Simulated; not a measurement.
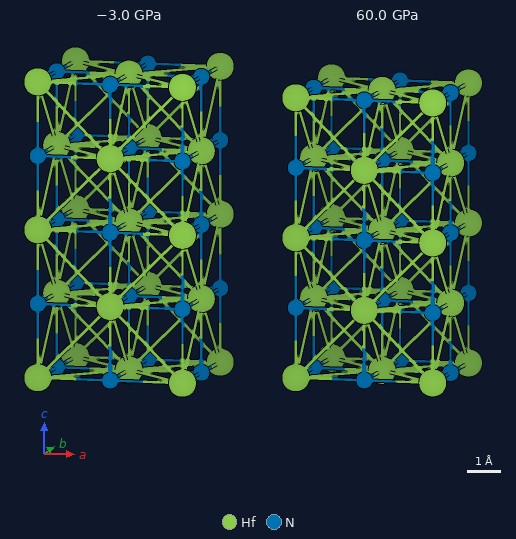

Solid HfN (set up in Fm-3m), relaxed (cell and atoms) at several target pressures. The picture shows the first and the last member. Style: ball-and-stick. Shown: the conventional cell (4 times the calculation's cell), repeated 1 × 1 × 2 with one cell outlined, slightly off an axis. Lengths and directions refer to the drawn axes.

Computed with an electronic-structure code: DFT r2SCAN, scalar-relativistic, plane waves, PAW. (plane-wave cutoff 500 eV; k-point mesh 16 × 16 × 16; occupations gaussian; smearing width 0.1 eV; no spin polarisation; cell and atoms relaxed; force threshold 0.008 eV/Å)

```tsv
pressure (GPa)	volume (Å³/atom)	a (Å)
−3.0	11.714	4.542
0.0	11.585	4.525
3.0	11.464	4.510
8.0	11.280	4.485
15.0	11.041	4.453
30.0	?	?
60.0	9.931	4.299
```

Fill in the missing row.

Murnaghan's form V = V₀(1 + B′P/B₀)^(−1/B′), with V₀ = 11.585 Å³ from the row at zero pressure, fits the other rows with B₀ = 283 GPa and B′ = 3.95 (largest miss 0.003 Å³). At 30.0 GPa it gives 11.585 × (1 + 3.95 × 30.0/283)^(−1/3.95) = 10.603 Å³ per atom. The calculation gives 10.605 Å³/atom (a = 4.394 Å). The estimate is 0.002 Å³/atom too low. From the first member to the last: Hf–Hf 3.212 → 3.040 Å, Hf–N 2.271 → 2.149 Å.

The whole series:

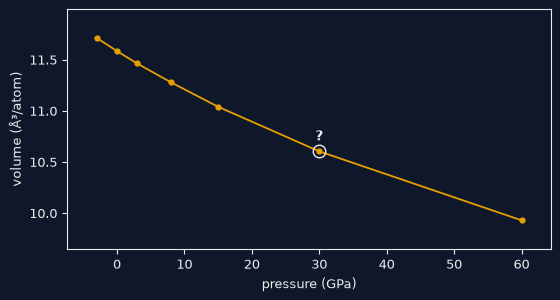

Each member starts from this one structure; whether another phase lies lower wasn't checked.

Time and hardware: 7 of the runs behind this (inputs of 2 atoms) took 35 to 81 s of wall time each (median 56 s), on one thread of AMD EPYC (Zen 3) or Intel Xeon Platinum 8259CL (Skylake/Cascade Lake). Of these: r2SCAN cell relaxation, 35 s. Launch command: `dft run input.yaml --threads 1 --pin off --max-ram 2560MiB --backend cpu --events-out ev --progress --plain --runs-dir out`. The hosts were shared with other jobs. The program was a development build.
